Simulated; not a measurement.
System: Al₂Cu, space group Fm-3m (No. 225).

Structure:
```
CELL_PARAMETERS angstrom
-2.02463 2.02463 -2.86301
-2.02463 -2.02463 2.86301
0.00000 8.09853 5.72603
ATOMIC_POSITIONS crystal
Al 0.00000 0.00000 0.91665
Al 0.33333 0.66667 0.24998
Al 0.66667 0.33333 0.58332
Al 0.33333 0.66667 0.74998
Al 0.66667 0.33333 0.08332
Al 0.00000 0.00000 0.41665
Cu 0.66667 0.33333 0.83332
Cu 0.00000 0.00000 0.16665
Cu 0.33333 0.66667 0.49998
```

How it was computed, with an electronic-structure code: rigid opening of a crystal across a plane by lengthening cell vector c along the normal, one cut a cell, unrelaxed, by plane-wave density functional theory with PAW datasets, free energies less that of the undisturbed cell; scalar-relativistic. Level: PBEsol, no spin polarisation.

| setting | value |
| --- | --- |
| wave cutoff | 420 eV |
| k mesh | 13×13×5 |
| occupations | Gaussian |
| smearing width | 0.15 eV |
| k shift | (0, 0, 0) (mesh steps) |
| start | relaxed |
| height of the cut | 0 (fraction of cell vector c) |

Describe the result: the separation energy and traction against opening. The opening takes the values −0.3, 0.0, 0.5, 1.0, 2.0, 3.0, 6.0 Å.

The energy levels off at about 2960 mJ/m², the work of separating the two rigid halves, or 1480 mJ/m² for each new face on average. The energy rises on both sides of the starting structure, which is therefore the lowest of these points. The separation energy is 611.2 mJ/m² at opening −0.3 Å and 2958.7 mJ/m² at 6.0 Å; the lowest computed point is at opening 0.0 Å (0.0 mJ/m²), in a single well. The traction goes from −49.60 GPa at opening −0.3 Å to 0.01 GPa at 6.0 Å, not monotonically, with a high of 18.53 GPa at 0.5 Å.

```tsv
opening (Å)	separation energy (mJ/m²)	traction (GPa)
-0.3	611.2	-49.60
0.0	0.0	0.31
0.5	651.1	18.53
1.0	1528.9	15.30
2.0	2517.8	5.61
3.0	2855.7	1.71
6.0	2958.7	0.01
```

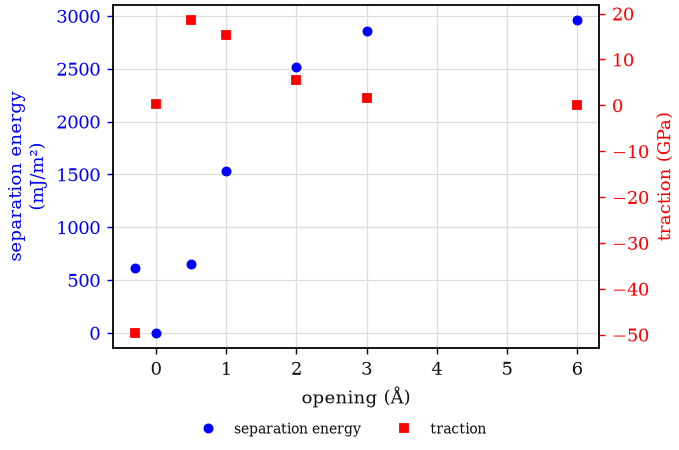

Run times: 7 of the runs behind this (PBEsol single point; inputs of 9 atoms) took 32 to 55 s of wall time each (median 39 s), on 2 threads of Intel Xeon Platinum 8488C (Sapphire Rapids). Launch command: `dft run input.yaml --threads 2 --pin off --max-ram 5120MiB --backend cpu --events-out ev --progress --plain --runs-dir out`. The hosts were shared, so the times are rough. The program was a development build.
